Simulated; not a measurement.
# Mending a single-point calculation on ZrS3

System: ZrS3 (16 atoms in the cell).
Method of run 1: DFT, PBEsol, plane waves, PAW, no spin polarisation.

The structure derives from a Materials Project entry. Some settings of this run were made unusual or wrong on purpose. Text and figures count atoms from 1; the logs count them from 0 in places.

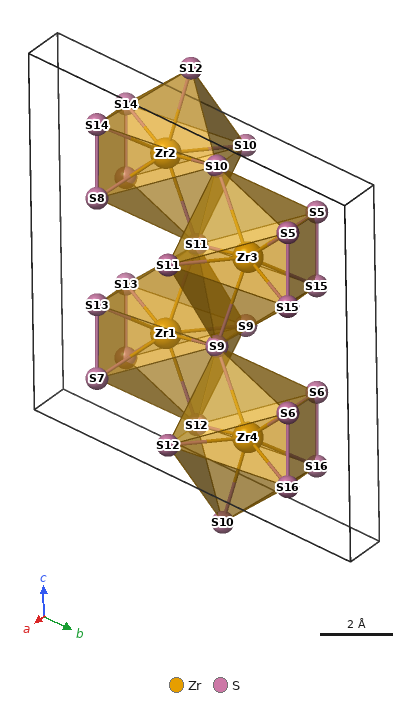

The structure as given in the input (polyhedral view of the cell of the calculation, seen slightly off an axis; polyhedra are completed across the faces of the cell; atoms are numbered from 1 in the order of the input). An atom can appear more than once, as a periodic image.

## The input, run 1
```yaml
crystal:
  lattice:
    - [0.0, -3.6016184166, 0.0]
    - [-3.9356824686, 0.0, -9.0301049404]
    - [10.1602200919, -0.7203236833, 0.0240935134]
  atoms:
    - { symbol: Zr, position: [0.1868774972, 0.3475404224, 0.3156125138] }
    - { symbol: Zr, position: [0.0868774972, 0.3475404224, 0.8156125138] }
    - { symbol: Zr, position: [0.6131225028, 0.6524595776, 0.6843874862] }
    - { symbol: Zr, position: [0.7131225028, 0.6524595776, 0.1843874862] }
    - { symbol: S, position: [0.0792675192, 0.8247564625, 0.853662404] }
    - { symbol: S, position: [0.1792675192, 0.8247564625, 0.353662404] }
    - { symbol: S, position: [0.7207324808, 0.1752435375, 0.146337596] }
    - { symbol: S, position: [0.6207324808, 0.1752435375, 0.646337596] }
    - { symbol: S, position: [0.6707548273, 0.554543634, 0.3962258634] }
    - { symbol: S, position: [0.5707548273, 0.554543634, 0.8962258634] }
    - { symbol: S, position: [0.1292451727, 0.445456366, 0.6037741366] }
    - { symbol: S, position: [0.2292451727, 0.445456366, 0.1037741366] }
    - { symbol: S, position: [0.6797864766, 0.1754191915, 0.3510676172] }
    - { symbol: S, position: [0.5797864766, 0.1754191915, 0.8510676172] }
    - { symbol: S, position: [0.1202135234, 0.8245808085, 0.6489323828] }
    - { symbol: S, position: [0.2202135234, 0.8245808085, 0.1489323828] }
basis:
  ecutwfc: 420
kpoints:
  mp_grid: { grid: [1, 1, 1] }
hamiltonian:
  xc: pbesol
scf:
  occupations: { method: gaussian, width: 0.05 }
  max_iter: 50
output:
  forces: true
  eigenvalues: true
  stress: true
```

Command:
```bash
dft run input.yaml --threads 2 --pin off --max-ram 5120MiB --backend cpu --events-out ev --progress --plain --runs-dir out
```

Hardware: 2 threads of AMD EPYC (Zen 3), 189 GiB of memory available, shared host.

## Output, shortened to warnings, some set-up lines, iterations and results (run 1)
```
Basis set: ecut = 420 eV, 6433 PW (Γ), exchange–correlation on 50×144×144 points (8 copies of the dense FFT grid, shifted against one another)
Symmetry: 2 space group operations
k-points: 1
Initial density: superposition of atomic densities (neutral atoms: chi_scale 0, normalization atom), corrected by the library's trained network
[...]
SCF iter   1: F=—  HF=-27136.779234 eV  |F-HF|=—  |Δ(HF+E_count)|=         —  Δρ=2.14e-2  dr2=3.18e0  ethr=1.77e-3  ⟨swp⟩=6.0  Hψ=296  notcnv=0  defer=1
SCF iter   2: F=—  HF=-27136.337069 eV  |F-HF|=—  |Δ(HF+E_count)|=   4.42e-1  Δρ=1.23e-2  dr2=6.58e-1  ethr=1.77e-3  ⟨swp⟩=2.0  Hψ=104  notcnv=0  defer=10
SCF iter   3: F=—  HF=-27136.351815 eV  |F-HF|=—  |Δ(HF+E_count)|=   1.47e-2  Δρ=4.66e-3  dr2=1.47e-1  ethr=5.48e-4  ⟨swp⟩=2.0  Hψ=104  notcnv=0  defer=3
SCF iter   4: F=—  HF=-27136.381562 eV  |F-HF|=—  |Δ(HF+E_count)|=   2.97e-2  Δρ=1.53e-3  dr2=1.37e-2  ethr=1.23e-4  ⟨swp⟩=2.0  Hψ=95  notcnv=0  defer=3
SCF iter   5: F=—  HF=-27136.391387 eV  |F-HF|=—  |Δ(HF+E_count)|=   9.83e-3  Δρ=4.54e-4  dr2=1.31e-3  ethr=1.14e-5  ⟨swp⟩=2.0  Hψ=116  notcnv=0  defer=3
SCF iter   6: F=—  HF=-27136.391736 eV  |F-HF|=—  |Δ(HF+E_count)|=   3.49e-4  Δρ=1.60e-4  dr2=1.50e-4  ethr=1.09e-6  ⟨swp⟩=2.0  Hψ=106  notcnv=0  defer=3
SCF iter   7: F=—  HF=-27136.391829 eV  |F-HF|=—  |Δ(HF+E_count)|=   9.29e-5  Δρ=7.66e-5  dr2=5.95e-5  ethr=1.25e-7  ⟨swp⟩=2.0  Hψ=110  notcnv=0  defer=3
SCF iter   8: F=—  HF=-27136.391771 eV  |F-HF|=—  |Δ(HF+E_count)|=   5.85e-5  Δρ=2.48e-5  dr2=3.05e-6  ethr=4.96e-8  ⟨swp⟩=2.0  Hψ=113  notcnv=0  defer=3
SCF iter   9: F=—  HF=-27136.391773 eV  |F-HF|=—  |Δ(HF+E_count)|=   2.43e-6  Δρ=7.11e-6  dr2=3.00e-7  ethr=2.54e-9  ⟨swp⟩=2.0  Hψ=110  notcnv=0  defer=3
SCF iter  10: F=-27136.391773 eV  HF=-27136.391773 eV  |F-HF|=3.72e-8  |Δ(HF+E_count)|=   1.63e-7  Δρ=3.04e-6  dr2=7.52e-8  ethr=8.33e-11  ⟨swp⟩=13.0  Hψ=289  notcnv=0
SCF 1 converged in 10 iterations: F = -27136.391773 eV  dr2 = 7.52e-8
SCF converged after 10 iterations
Free energy (F): -27136.391773 eV
Harris-Foulkes:  -27136.391773 eV  (|F-HF|=3.72e-8)
Internal energy: -27136.391773 eV  (E = F + TS)
E sigma→0 (E₀):  -27136.391773 eV
Fermi energy:    8.429996 eV
--- Per-component energies (eV) ---
  E_band       = -546.347697
  E_kinetic    = 2659.736687
  E_local      = -6149.988786  (includes V_loc(G=0)·N_el)
  E_nonlocal   = 663.289354
  E_hartree    = 2244.823248
  E_xc         = -1807.924662
  E_vxc        = -1825.898063  (∫ρ·V_xc dr)
  E_paw        = -18608.890547  (= ΣΔE_a)
  E_vpaw       = -383.136858  (= ΣTr[D̂ρ^β])
  E_aug_tail   = 0.000113  (compensation charges beyond the density's cutoff)
  E_ewald      = -6138.843454
  E_core_change = 1.406273  (= ΣΔE_core)
  E_smearing   = -0.000000  (= −TS)
  E_closure    = 0.000000  (closes the sum)
  Σ components = -27136.391773   (vs F -27136.391773, Δ=0.00e0)
--- Forces (eV/Å), atoms counted from 1 ---
  atom   1  Zr    -0.16368629     0.09160346     1.66862924
  atom   2  Zr    -0.13960590    -0.75686525     1.21534933
  atom   3  Zr     0.16368629    -0.09160346    -1.66862924
  atom   4  Zr     0.13960590     0.75686525    -1.21534933
  atom   5  S     -0.91858265     0.13702643     1.51088631
  atom   6  S     -1.06312565    -0.09279282     1.35854534
  atom   7  S      0.91858265    -0.13702643    -1.51088631
  atom   8  S      1.06312565     0.09279282    -1.35854534
  atom   9  S     -0.15324130     0.21869801     1.20046648
  atom  10  S     -0.32260624    -0.12402934     1.16958961
  atom  11  S      0.15324130    -0.21869801    -1.20046648
  atom  12  S      0.32260624     0.12402934    -1.16958961
  atom  13  S     -0.89778951    -0.05636082    -1.19807712
  atom  14  S     -0.95469609     0.32851583    -1.07294618
  atom  15  S      0.89778951     0.05636082     1.19807712
  atom  16  S      0.95469609    -0.32851583     1.07294618
  max |Σ_I F_I| component: 2.22e-16 eV/Å
--- Stress (GPa, compression-positive) ---
       -0.313844       1.465865       0.797271
        1.465865      34.709938      -0.391744
        0.797270      -0.391744      -9.700525
  P = ⅓ Tr σ = 8.2319 GPa (82.319 kbar)
```

What went wrong, and how is the input to be mended?

Answer. The input was spoiled on purpose: one k-point for a small cell (`kpoints.mp_grid.grid`). One point cannot sample the zone of a small cell. The program still converged; that alone doesn't make its numbers results for the intended system. The mesh needn't hold the band edges, so the true gap of this method can differ.

A run of the same system that converges differs from this input as follows (lines with − go, lines with + come):
```diff
-  mp_grid: { grid: [1, 1, 1] }
+  mp_grid: { grid: [7, 3, 3] }
-  max_iter: 50
```

## Output, shortened to warnings, some set-up lines, iterations and results (run 2)
```
Basis set: ecut = 420 eV, 6433 PW (Γ), exchange–correlation on 50×144×144 points (8 copies of the dense FFT grid, shifted against one another)
Symmetry: 2 space group operations
k-points: 32 of 63
Initial density: superposition of atomic densities (neutral atoms: chi_scale 0, normalization atom), corrected by the library's trained network
[...]
SCF iter   1: F=—  HF=-27153.538440 eV  |F-HF|=—  |Δ(HF+E_count)|=         —  Δρ=7.23e-3  dr2=5.05e-1  ethr=1.77e-3  ⟨swp⟩=6.0  Hψ=9948  notcnv=0  defer=11
SCF iter   2: F=—  HF=-27153.469893 eV  |F-HF|=—  |Δ(HF+E_count)|=   6.85e-2  Δρ=2.65e-3  dr2=2.46e-2  ethr=4.20e-4  ⟨swp⟩=2.4  Hψ=3007  notcnv=0  defer=328
SCF iter   3: F=—  HF=-27153.469488 eV  |F-HF|=—  |Δ(HF+E_count)|=   4.04e-4  Δρ=1.36e-3  dr2=6.22e-3  ethr=2.05e-5  ⟨swp⟩=2.2  Hψ=3052  notcnv=0  defer=104
SCF iter   4: F=—  HF=-27153.469623 eV  |F-HF|=—  |Δ(HF+E_count)|=   1.34e-4  Δρ=2.13e-4  dr2=2.33e-4  ethr=5.18e-6  ⟨swp⟩=2.0  Hψ=3384  notcnv=0  defer=104
SCF iter   5: F=—  HF=-27153.469645 eV  |F-HF|=—  |Δ(HF+E_count)|=   2.20e-5  Δρ=8.11e-5  dr2=2.36e-5  ethr=1.94e-7  ⟨swp⟩=2.0  Hψ=2993  notcnv=0  defer=104
SCF iter   6: F=—  HF=-27153.469636 eV  |F-HF|=—  |Δ(HF+E_count)|=   8.45e-6  Δρ=2.01e-5  dr2=2.61e-6  ethr=1.97e-8  ⟨swp⟩=2.0  Hψ=3424  notcnv=0  defer=104
SCF iter   7: F=—  HF=-27153.469637 eV  |F-HF|=—  |Δ(HF+E_count)|=   4.01e-7  Δρ=9.33e-6  dr2=7.82e-7  ethr=2.17e-9  ⟨swp⟩=2.0  Hψ=3128  notcnv=0  defer=104
SCF iter   8: F=-27153.469637 eV  HF=-27153.469637 eV  |F-HF|=3.04e-9  |Δ(HF+E_count)|=   3.64e-8  Δρ=2.70e-6  dr2=5.00e-8  ethr=8.33e-11  ⟨swp⟩=9.7  Hψ=10413  notcnv=0
SCF 1 converged in 8 iterations: F = -27153.469637 eV  dr2 = 5.00e-8
SCF converged after 8 iterations
Free energy (F): -27153.469637 eV
Harris-Foulkes:  -27153.469637 eV  (|F-HF|=3.04e-9)
Internal energy: -27153.469637 eV  (E = F + TS)
E sigma→0 (E₀):  -27153.469637 eV
Fermi energy:    8.199815 eV
--- Per-component energies (eV) ---
  E_band       = -588.856995
  E_kinetic    = 2620.006139
  E_local      = -6109.932897  (includes V_loc(G=0)·N_el)
  E_nonlocal   = 664.898476
  E_hartree    = 2218.428316
  E_xc         = -1801.380172
  E_vxc        = -1817.668014  (∫ρ·V_xc dr)
  E_paw        = -18608.052430  (= ΣΔE_a)
  E_vpaw       = -383.014408  (= ΣTr[D̂ρ^β])
  E_aug_tail   = 0.000111  (compensation charges beyond the density's cutoff)
  E_ewald      = -6138.843454
  E_core_change = 1.406273  (= ΣΔE_core)
  E_smearing   = -0.000000  (= −TS)
  E_closure    = 0.000000  (closes the sum)
  Σ components = -27153.469637   (vs F -27153.469637, Δ=0.00e0)
--- Forces (eV/Å), atoms counted from 1 ---
  atom   1  Zr    -0.01953443     0.10221758    -0.00868960
  atom   2  Zr    -0.05362029    -0.54578888    -0.14164123
  atom   3  Zr     0.01953443    -0.10221758     0.00868960
  atom   4  Zr     0.05362029     0.54578888     0.14164123
  atom   5  S      0.04252640     0.05043919     0.02611638
  atom   6  S      0.02526165     0.02306023    -0.06090265
  atom   7  S     -0.04252640    -0.05043919    -0.02611638
  atom   8  S     -0.02526165    -0.02306023     0.06090265
  atom   9  S     -0.08094488     0.03013631    -0.02440849
  atom  10  S     -0.30151871    -0.61918848     0.06709788
  atom  11  S      0.08094488    -0.03013631     0.02440849
  atom  12  S      0.30151871     0.61918848    -0.06709788
  atom  13  S     -0.00723031    -0.00151743     0.01747252
  atom  14  S     -0.04609849    -0.01367912     0.11338923
  atom  15  S      0.00723031     0.00151743    -0.01747252
  atom  16  S      0.04609849     0.01367912    -0.11338923
  max |Σ_I F_I| component: 5.55e-17 eV/Å
--- Stress (GPa, compression-positive) ---
        0.086968       1.995797      -0.304098
        1.995797      -0.539698      -0.634335
       -0.304098      -0.634335       0.365382
  P = ⅓ Tr σ = -0.0291 GPa (-0.291 kbar)
```

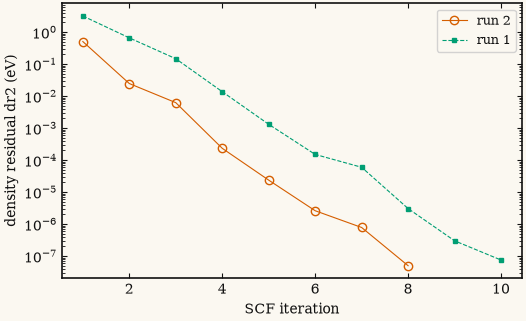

Convergence of the two runs: density residual dr2 against the SCF iteration. Run 2 takes 8 iterations in all, and run 1 takes 10.

## The two runs side by side

```tsv
quantity	run 1	run 2
outcome	converged	converged
free energy per atom (eV)	−1696.0245	−1697.0919
gap on the mesh (eV)	0.91	0.80
pressure (GPa)	8.23	−0.03
largest force (eV/Å)	1.774	0.692
SCF iterations	10	8
irreducible k-points	1	32
plane waves at Γ	6433	6433
wall time (shared host)	3.7 s	52 s
```

The free energy of run 2 is 1067.4 meV per atom lower, which comes mainly from the change of mesh; a solver setting shouldn't move a converged energy. The gap on the mesh goes from 0.91 to 0.80 eV. The pressure goes from 8.23 to −0.03 GPa. The largest force goes from 1.774 to 0.692 eV/Å. The SCF takes 8 iterations against 10. The irreducible k-points go from 1 to 32. On the same kind of shared host run 2 took about 14 times as long.
